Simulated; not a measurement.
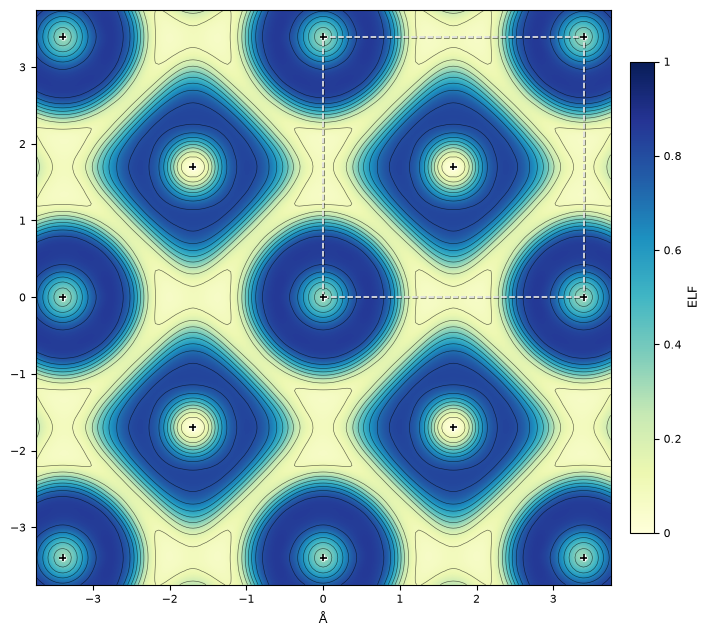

The ELF on a plane through atoms (crosses mark nuclei in the plane).

Theory: DFT PBE, scalar-relativistic, plane waves, PAW.

Candidates:
A. Os, a = 2.73 Å, b = 2.73 Å, c = 4.32 Å, α = 90.00°, β = 90.00°, γ = 120.00°. Space group P6₃/mmc; computed pressure about 9 GPa in this cell; computed without spin polarisation.
B. YN, a = 3.40 Å, b = 3.40 Å, c = 4.73 Å, α = 90.00°, β = 90.00°, γ = 90.00°. Space group I4/mmm; changed on purpose from its base cell (strain -0.015 along x and y, -0.030 along z, atoms carried along); computed pressure about 15 GPa in this cell.

Which candidate gave the map?

Answer. Candidate B: YN on the (001) plane of the conventional cell, which holds Y and N.

Timing: of two timed runs behind this (PBE single point; inputs of 2 atoms), the shorter took 4 s of wall time and the longer 9.3 s, on one thread of Arm Neoverse V1. The hosts were shared with other jobs. The program was a development build.
